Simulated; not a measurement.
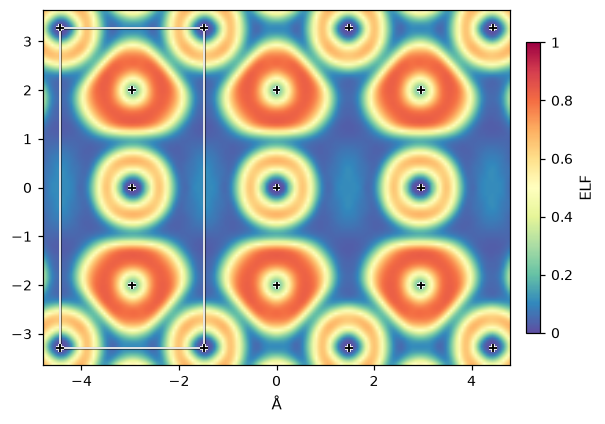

The electron localisation function on a plane through atoms (crosses mark nuclei in the plane).

These are results of DFT PBE, scalar-relativistic, plane waves, PAW, not measurements.

Candidates:
A. TiO2, a = 4.64 Å, b = 4.64 Å, c = 2.96 Å, α = 90.00°, β = 90.00°, γ = 90.00°. Space group P4₂/mnm; computed without spin polarisation.
B. Ge, a = 2.82 Å, b = 5.12 Å, c = 2.69 Å, α = 90.00°, β = 90.00°, γ = 90.00°. Space group Cmmm; a cell that goes back to a database of computed crystals (as listed there, or changed since), not necessarily the ambient phase.

Question: Which system is this?

Answer: Candidate A: TiO2 on the (110) plane of the conventional cell, which holds Ti and O. Ti–O (1.96 Å): the ELF peaks at about 0.80 in the valence shell of O, 0.6 Å from its nucleus, and is about 0.20 at the midpoint: no shared electron pair shows on this line. Ti–O (2.00 Å): the ELF peaks at about 0.85 in the valence shell of O, 0.6 Å from its nucleus, and is about 0.20 at the midpoint; no localised pair shows between them.

Wall-clock times: PBE cell relaxation, 37 s; PBE single point (6 atoms), 63 s. They ran on one thread of Arm Neoverse V2. Launch command: `dft run input.yaml --threads 1 --pin off --max-ram 2560MiB --backend cpu --events-out ev --progress --plain --runs-dir out`. Each time covers all that its run computed. The hosts were shared, and the program was a development build.
